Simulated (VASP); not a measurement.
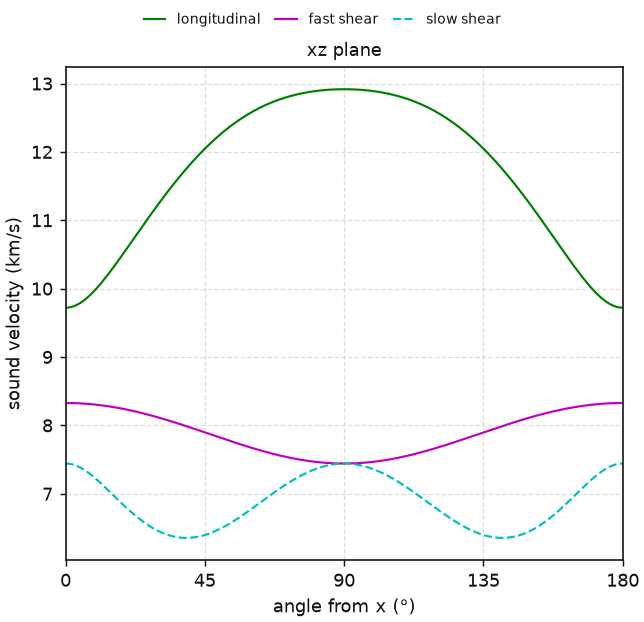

Sound velocities against the direction of travel in the xz plane, from the elastic constants and the density for SiO₂, space group P4_2/mnm (No. 136).

The cell shown is the relaxed one, at which the result was read.

Along x the longitudinal wave runs at 9.72 km/s and the transverse ones at 8.33 and 7.44 km/s; along y the longitudinal wave runs at 9.72 km/s and the transverse ones at 8.33 and 7.44 km/s; along z the longitudinal wave runs at 12.92 km/s and the transverse ones at 7.44 and 7.44 km/s; along x + y they run at 11.68, 7.44 and 5.23 km/s (density 4.14 g/cm³). Over all directions E runs from 305 to 587 GPa, a ratio of 1.93. E is 305 GPa along x, 305 GPa along y and 580 GPa along z, and 561 GPa along the body diagonal x + y + z. The Hill averages are K = 270 GPa and G = 202 GPa; K/G = 1.34.

Calculation (VASP 6.6.1): plane-wave DFT, no spin polarisation; elastic constants in Voigt order on the axes of the given cell. Level: PBE.

k mesh 8×8×10; occupations Gaussian; smearing width 0.03 eV; potentials VASP PAW PBE potentials, recommended; wave cutoff 600 eV; read at relaxed atoms.

Structure:
```xyz
6
Lattice="4.2308 0.0000 0.0000 0.0000 4.2308 0.0000 0.0000 0.0000 2.6927" Properties=species:S:1:pos:R:3 pbc="T T T"
Si    0.0000    0.0000    0.0000
Si    2.1154    2.1154    1.3464
O     1.2978    1.2978    0.0000
O     0.8176    3.4132    1.3464
O     2.9330    2.9330    0.0000
O     3.4132    0.8176    1.3464
```

Cost: the PBE elastic-constant run behind this (6 atoms in its input) took 17 min of wall time on 2 MPI ranks of Intel Xeon Platinum 8488C (Sapphire Rapids). Command: `mpirun -np 2 vasp_std > vasp.out`. The host was shared, so the time is rough.
